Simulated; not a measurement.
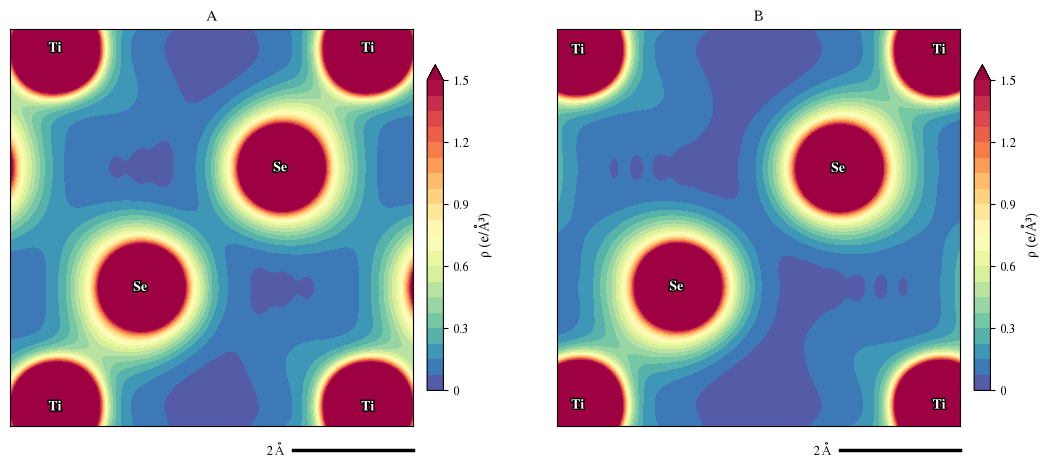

TiSe₂. The valence charge density (pseudo) of two cells that differ in size and shape, on the (110) plane of each (indices in the axes of the calculation cell), at one length scale and on one colour scale; one has 17.8 and the other 20.1 Å³ an atom.

The calculation used an electronic-structure code, DFT LDA+D3(BJ), scalar-relativistic, plane waves, PAW.

Core electrons are frozen (PAW), and the valence fields are smoothed inside the atomic spheres.

### Which is the denser cell? Describe the effect of the change.

Panel A is the smaller cell, by 12 % in volume. From the larger cell to the smaller, the shortest Ti–Se contact goes from 2.57 to 2.45 Å, and the density at its midpoint from 0.4 to 0.49 e/Å³; the pressure goes from −9 to 6 GPa.

Run times: of two timed runs behind this (LDA+D3(BJ) single point; inputs of 3 atoms), the shorter took 21 s of wall time and the longer 25 s, on 2 threads of Arm Neoverse N1. The hosts were shared, and the program was a development build.
